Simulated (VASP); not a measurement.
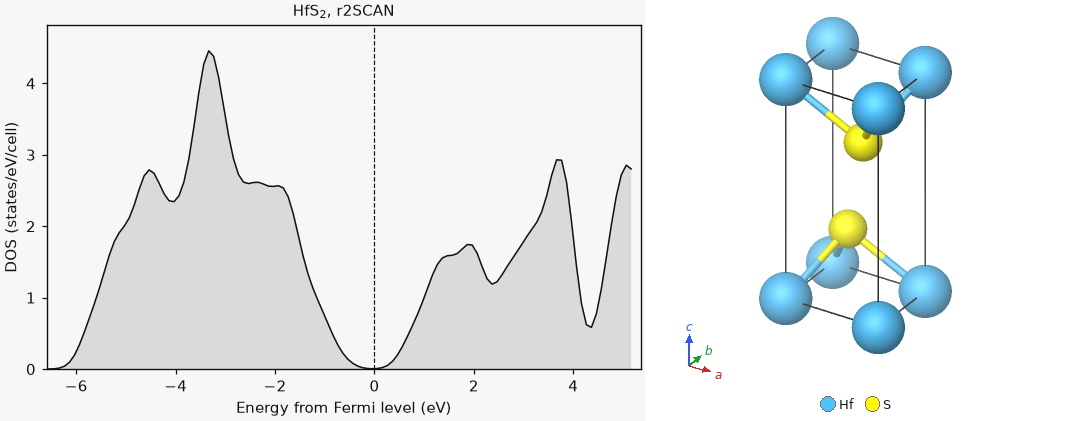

Write a caption that states what the plot shows.

Density of states of CdI2-type HfS2, space group P-3m1, 3 atoms in the cell (a = 3.599 Å, c = 5.765 Å (hexagonal axes)), beside the structure. Computed with VASP 6.6.1: r2SCAN, VASP PAW PBE potentials, release 64 (Hf_pv, S), no spin polarisation, no spin-orbit coupling, 9×9×5 k mesh, 520 eV cutoff. Energies are counted from the Fermi level, put mid-gap where there is a gap. The DOS curve is built from the levels of the k mesh with Gaussians 0.55 eV wide, which also blur the band edges; ripples of that width can come from the mesh.

There is a gap; over the k points computed it is 1.19 eV (indirect; the smallest direct gap on the k mesh is 2.20 eV). Within the window shown, the tallest peak of the filled states lies 2.7 eV under the valence-band top, at about 4.5 states per eV and cell.

The PAW data sets were made with another functional. Spin-orbit coupling is left out, which matters for Hf. LDA, GGA and most meta-GGA functionals understate gaps. The cell was derived from a database entry in an earlier step, so it needn't be the measured one.

Cost: the r2SCAN band structure behind this (3 atoms in its input) needed 8.9 min of wall time on 2 MPI ranks of AMD EPYC 7R13 (Zen 3). Command: `mpirun -np 2 vasp_std > vasp.out`. The host was shared with other jobs, which can slow a run.
